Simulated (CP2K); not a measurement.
**A series of single points on YCu**

System: YCu (Pm-3m, 2 atoms in the cell).
Method: Kohn-Sham DFT of a periodic cell, PBE, GTH-PBE with UZH-TZVP basis, no spin polarisation (CP2K 2026.2).

The 6 runs differ only in the geometry, by an even scaling of the cell at fixed fractional positions. The structure derives from a Materials Project entry.

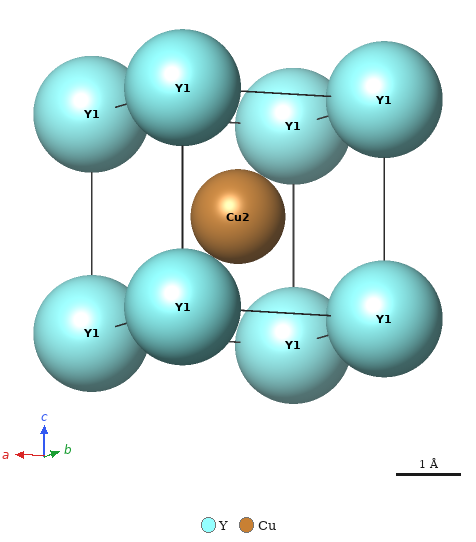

Figure 1. The structure of run 4 (spheres-only view of the cell of the calculation, seen at an oblique angle; atoms are numbered from 1 in the order of the input).

## Input of run 4
```
&GLOBAL
  PROJECT ycu_eos
  RUN_TYPE ENERGY_FORCE
  PRINT_LEVEL LOW
&END GLOBAL
&FORCE_EVAL
  METHOD QS
  STRESS_TENSOR ANALYTICAL
  &DFT
    BASIS_SET_FILE_NAME BASIS_MOLOPT_UZH
    POTENTIAL_FILE_NAME POTENTIAL_UZH
    WFN_RESTART_FILE_NAME previous-RESTART.kp
    &MGRID
      CUTOFF 450
      REL_CUTOFF 60
      NGRIDS 4
    &END MGRID
    &QS
      METHOD GPW
      EPS_DEFAULT 1.0E-10
    &END QS
    &KPOINTS
      SCHEME MONKHORST-PACK 8 8 8
      GAMMA_CENTERED T
      SYMMETRY T
      SYMMETRY_BACKEND SPGLIB
    &END KPOINTS
    &SCF
      SCF_GUESS RESTART
      EPS_SCF 1.0E-6
      MAX_SCF 100
      ADDED_MOS 16
      CHOLESKY OFF
      EPS_EIGVAL 1.0E-7
      &DIAGONALIZATION ON
        ALGORITHM STANDARD
      &END DIAGONALIZATION
      &MIXING ON
        METHOD BROYDEN_MIXING
        ALPHA 0.4
        BETA 1.5
        NBUFFER 8
      &END MIXING
      &SMEAR ON
        METHOD FERMI_DIRAC
        ELECTRONIC_TEMPERATURE [K] 580.226
      &END SMEAR
    &END SCF
    &XC
      &XC_FUNCTIONAL PBE
      &END XC_FUNCTIONAL
    &END XC
    &PRINT
      &KPOINTS ON
      &END KPOINTS
      &MULLIKEN ON
        &EACH
          QS_SCF 0
          GEO_OPT 0
          CELL_OPT 0
          MD 0
        &END EACH
        ADD_LAST NUMERIC
      &END MULLIKEN
      &MO ON
        ENERGIES T
        OCCUPATION_NUMBERS T
        &EACH
          QS_SCF 0
          GEO_OPT 0
          CELL_OPT 0
          MD 0
        &END EACH
        ADD_LAST NUMERIC
      &END MO
    &END PRINT
  &END DFT
  &SUBSYS
    &CELL
      A 3.4810174839 0.0000000000 0.0000000000
      B 0.0000000000 3.4810174839 0.0000000000
      C 0.0000000000 0.0000000000 3.4810174839
      PERIODIC XYZ
    &END CELL
    &COORD
      Y   0.0000000000 0.0000000000 0.0000000000
      Cu  1.7405087420 1.7405087420 1.7405087420
    &END COORD
    &KIND Y
      BASIS_SET TZVP-MOLOPT-PBE-GTH-q11
      POTENTIAL GTH-PBE-q11
    &END KIND
    &KIND Cu
      BASIS_SET TZVP-MOLOPT-PBE-GTH-q11
      POTENTIAL GTH-PBE-q11
    &END KIND
    &PRINT
      &ATOMIC_COORDINATES ON
      &END ATOMIC_COORDINATES
      &CELL ON
      &END CELL
    &END PRINT
  &END SUBSYS
  &PRINT
    &FORCES ON
    &END FORCES
    &STRESS_TENSOR ON
    &END STRESS_TENSOR
  &END PRINT
&END FORCE_EVAL
```

Command:
```bash
OMP_NUM_THREADS=1 cp2k.psmp -i ycu_eos.inp -o ycu_eos.out
```

Run 2 differs from it as follows:
```diff
-      A 3.4810174839 0.0000000000 0.0000000000
-      B 0.0000000000 3.4810174839 0.0000000000
-      C 0.0000000000 0.0000000000 3.4810174839
+      A 3.4113783717 0.0000000000 0.0000000000
+      B 0.0000000000 3.4113783717 0.0000000000
+      C 0.0000000000 0.0000000000 3.4113783717
-      Cu  1.7405087420 1.7405087420 1.7405087420
+      Cu  1.7056891859 1.7056891859 1.7056891859
```

## Results, with one run withheld

| run | volume per atom (Å³) | free energy per atom, from the lowest run given (meV) | pressure (GPa) |
| --- | --- | --- | --- |
| 1 | 19.436 | 33.24 | 6.85 |
| 2 | 19.850 | ? | ? |
| 3 | 20.264 | 7.87 | 3.11 |
| 4 | 21.091 | 0.00 | 0.04 |
| 5 | 21.504 | 1.62 | −1.28 |
| 6 | 21.918 | 6.48 | −2.47 |

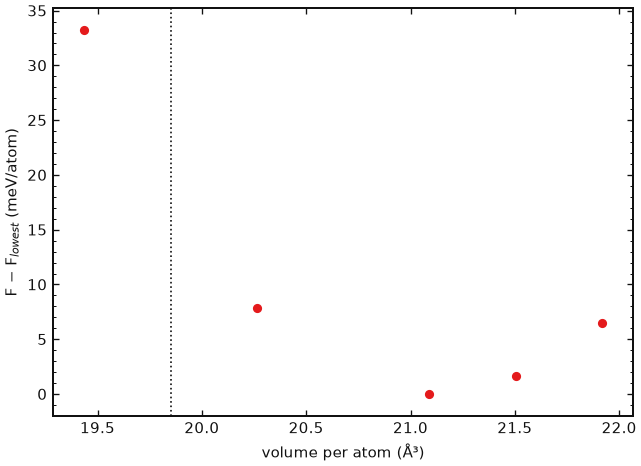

Figure 2. Free energy per atom of the runs given; the dotted line marks run 2.

Estimate the energy of run 2 from the others.

A cubic polynomial in V^(−2/3) (the Birch–Murnaghan form), fitted to the 5 runs given, misses them by under 0.01 meV per atom. With x = V^(−2/3) − 0.13217 Å⁻², it reads F = 0.91553 + 1492 x + 6.0885e+05 x² − 18617 x³ (meV per atom). At run 2 it gives 18.14 meV per atom, and the run itself gives 18.14. The slope of the fit gives a pressure −dF/dV of 4.88 GPa there, and the run prints 4.88 GPa. The fit has its minimum at 21.104 Å³ per atom, where V d²F/dV² gives 70.5 GPa: the bulk modulus at this level, since symmetry fixes the shape and the positions.

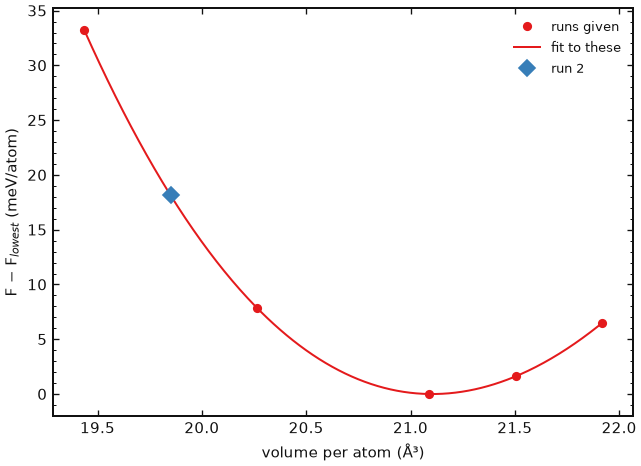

Figure 3. The fit and the withheld run.

## Some lines of the output (run 2)
```
[...]
 CELL| Volume [angstrom^3]:                                            39.699924
 CELL_REF| Volume [angstrom^3]:                                        39.699924
                        Smear method:                                FERMI_DIRAC
  Step     Update method      Time    Convergence         Total energy    Change
  Fermi energy:                                                 0.32127591883056
  Total energy:                                               -85.99520672393004
  Total energy (extrapolated to T->0):                        -85.99497185555458
 MO| E(Fermi):            0.321276 a.u.          8.742362 eV
```

Run times: 6 timed runs behind this (PBE single point; inputs of 2 atoms) needed 83 s to 4.3 min of wall time each (median 2 min), on one thread of Intel Xeon Platinum 8488C (Sapphire Rapids). The hosts were shared with other jobs.
